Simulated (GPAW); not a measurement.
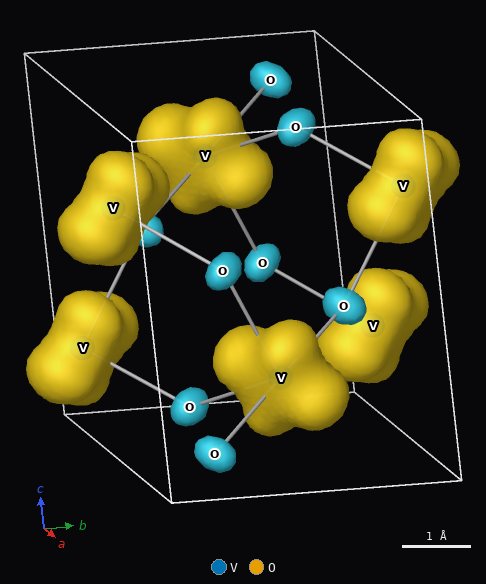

*VO₂. Isosurfaces of the magnetisation density (up minus down) at +0.1 (yellow) and −0.1 e/Å³ (cyan), seen slightly off an axis. Sticks mark near contacts.*

Space group P2₁/c; a structure from a database of computed crystals, not necessarily the ambient phase; computed pressure about −11 GPa in this cell; spin-polarised.

Level of theory: GPAW Kohn-Sham DFT of a periodic cell, LDA, DFT+U, PAW data sets made by gpaw-setup for the functional (GPAW).

The density is the valence pseudo-density of a PAW calculation; it isn't the true density close to the nuclei.

Describe the spin distribution.

Answer. The spin density sits on V: +1.1 μB (×4) in one cell of 12 atoms, with smaller moments on O (up to −0.05 μB): parallel moments (a ferromagnetic arrangement) in this solution. The cell of the calculation (12 atoms) carries 4.0 μB of net spin moment.

The GPAW run behind this (12 atoms in its input) took 36 min on one thread of Arm Neoverse V1. The host was shared, so the time is rough.
